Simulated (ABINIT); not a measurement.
System: rocksalt SnTe, space group Fm-3m, 2 atoms in the primitive cell.

Space group Fm-3m (No. 225). a = 6.302 Å, b = 6.302 Å, c = 6.302 Å, α = 90.00°, β = 90.00°, γ = 90.00°
| atom | site | symmetry | x | y | z |
| --- | --- | --- | --- | --- | --- |
| Te | 4b | m-3m | 0.5000 | 0.0000 | 0.0000 |
| Sn | 4a | m-3m | 0.0000 | 0.0000 | 0.0000 |

Level of theory: TB-mBJ, JTH PAW LDA v2.0, no spin polarisation, no spin-orbit coupling, 7×7×7 k mesh, 707 eV cutoff, Fermi-Dirac smearing of 0.05 eV; code ABINIT.

What does the calculation give for the electronic structure? The path is Γ–X–W–K–Γ–L–U–W–L–K.

The bands leave a gap. The gap along this path is 0.20 eV and direct: both edges lie at L. The top valence level at L is a single band, not degenerate (spin aside). The top valence band spans 4.0 eV and the lowest conduction band 3.3 eV. The direct gaps are 6.31 eV at X, 5.83 eV at K and 5.83 eV at U.

The constant c of TB-mBJ comes from the pseudo density here, which moves gaps by up to 0.3 eV between sets of potentials. The PAW data sets were made with another functional. Spin-orbit coupling is left out, which matters for Te and Sn and can close so small a gap.

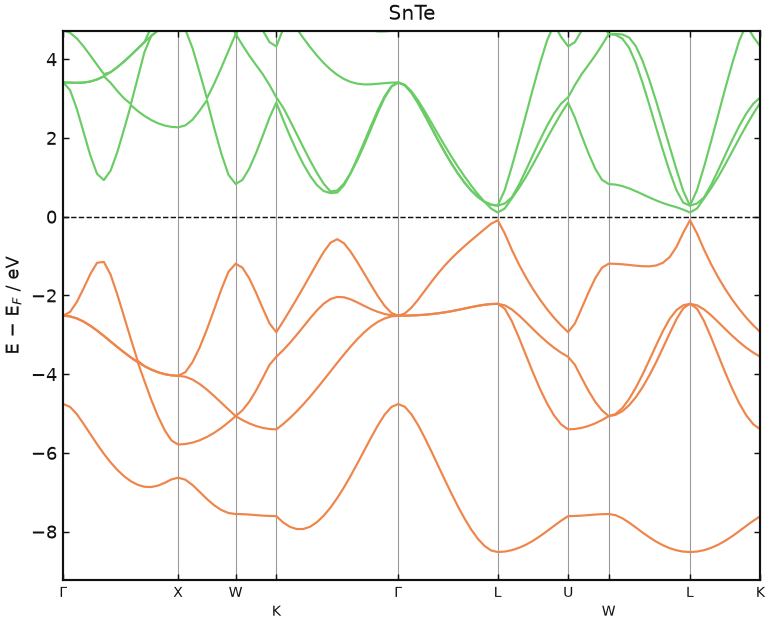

Band structure. Energies are counted from the Fermi level. The path runs straight from each named point to the next.

The TB-mBJ band structure behind this (2 atoms in its input) took 9.7 min on one thread of Arm Neoverse V2. Launch command: `abinit run.abi > log 2>&1`. The host was shared with other jobs, which can slow a run.
